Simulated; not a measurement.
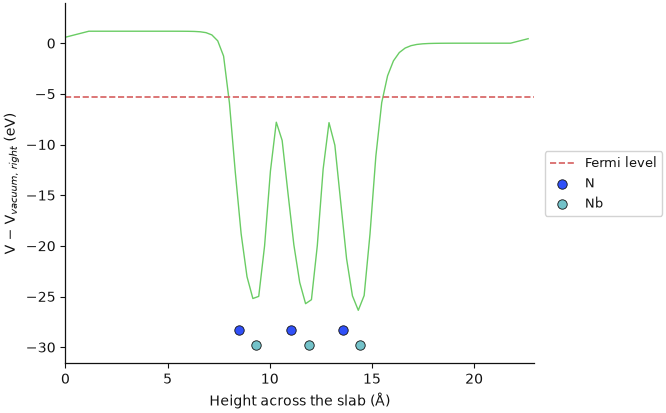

Plane-averaged electrostatic potential energy of an electron across the slab; circles at the bottom mark the heights of the atoms (positions after relaxation).

Calculation on a (100) slab cut from NbN (P-6m2), ended by Nb above and N below, 6 atoms in the cell; a = 2.86 Å, b = 2.93 Å, c = 22.93 Å, α = 90.00°, β = 90.00°, γ = 90.00°.

Computed with an electronic-structure code: DFT PBEsol, scalar-relativistic, plane waves, PAW, no spin polarisation, 10×10×1 k mesh.

Question: Read off the work function of each face.

Answer: The work function is 5.27 eV at the right face and 6.45 eV at the left.

Question: How thick are slab and vacuum?

Answer: The outermost atoms are 5.9 Å apart, which leaves 17.0 Å of vacuum in a cell 22.9 Å high.

Question: Do the two faces differ, and what does that say about the slab's dipole?

Answer: The vacuum level is 1.18 eV higher at the left than at the right, so the slab carries a dipole along its normal; the ramp in the vacuum, at or near the edge of the plot, is the dipole correction that keeps each side flat.

Timing: the PBEsol relaxation behind this (6 atoms in its input) needed 89 s (wall time) on one thread (processor not recorded). The program was a development build.
